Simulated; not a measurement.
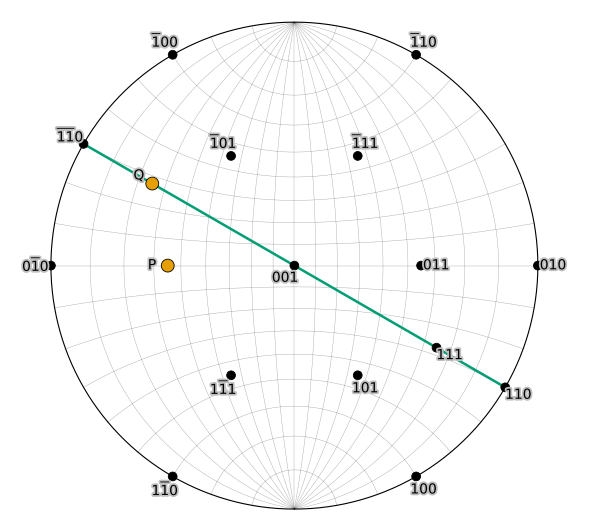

For AlNi₂, coordinates from a relaxation with DFT PBE, scalar-relativistic, plane waves, PAW: stereographic projection of plane normals (upper hemisphere) centred on (0 0 1). The drawing is computed from the coordinates (standard cell, symmetry found to 0.002 Å).

a = 4.024 Å, b = 4.024 Å, c = 4.971 Å, α = 90.00°, β = 90.00°, γ = 120.00°.

Q: Index the poles marked P, Q.

A: P is (0 −1 1), in four indices (0 −1 1 1), 55.0° from the centre; Q is (−1 −1 1), in four indices (−1 −1 2 1), 68.0° from the centre.

Q: Which zone does the coloured great circle trace?

A: The zone [1 −1 0]: its poles satisfy h − k = 0.

Q: What is the angle between the normals of (−1 −1 1) and (1 −1 1), and what are their d_hkl = 1/|g|?

A: 77.6°; d = 1.865 Å and 2.854 Å.

Timing: the PBE cell relaxation behind this (6 atoms in its input) took 4 min (wall time) on one thread (processor not recorded). The program was a development build.
